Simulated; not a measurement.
```
CELL_PARAMETERS angstrom
4.44641 0.00000 0.00000
-2.22320 3.85070 0.00000
0.00000 0.00000 7.59853
ATOMIC_POSITIONS crystal
Ba 0.00000 0.00000 0.00000
Cd 0.66667 0.33333 0.36887
Cd 0.33333 0.66667 0.63113
P 0.66667 0.33333 0.73464
P 0.33333 0.66667 0.26536
```

Space group P-3m1; a cell that goes back to a database of computed crystals (as listed there, or changed since), not necessarily the ambient phase.

Level of theory: DFT PBE, scalar-relativistic, plane waves, PAW.

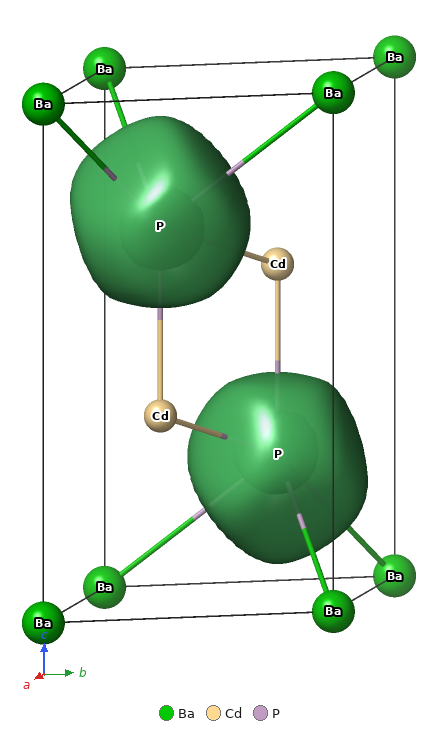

BaCd2P2. Isosurface of the electron localisation function at 0.65 (green), seen slightly off an axis. Core shells and regions of very low density are left out. Sticks mark near contacts.

Core electrons are frozen (PAW), and the valence fields are smoothed inside the atomic spheres.

Q: What do the ELF domains correspond to?

A: At this value the surface marks out two regions wrapped around P (the valence shell of each), counted in one cell of 5 atoms. Any copies at cell faces, edges or corners count once. Profiles from the grid: Cd–P (2.68 Å): the ELF peaks at about 0.85 in the valence shell of P, 0.9 Å from its nucleus, and drops to about 0.15 between the two atoms. Ba–P (3.26 Å): the ELF peaks at about 0.85 in the valence shell of P, 0.9 Å from its nucleus, and drops to about 0.15 between the two atoms; no shared electron pair shows on this line.

Q: Does the calculation give a band gap?

A: It is gapped, with a Kohn–Sham gap of 0.75 eV at the computed k-points, an upper bound to the gap of this method.

Timing: the PBE cell relaxation behind this (5 atoms in its input) needed 13 s of wall time on 4 threads of Arm Neoverse V1, with a peak memory of 0.52 GiB. Launch command: `dft run input.yaml --threads 4 --pin off --max-ram 9216MiB --backend cpu --events-out ev --progress --plain --runs-dir out`. The host was shared, and the program was a development build.
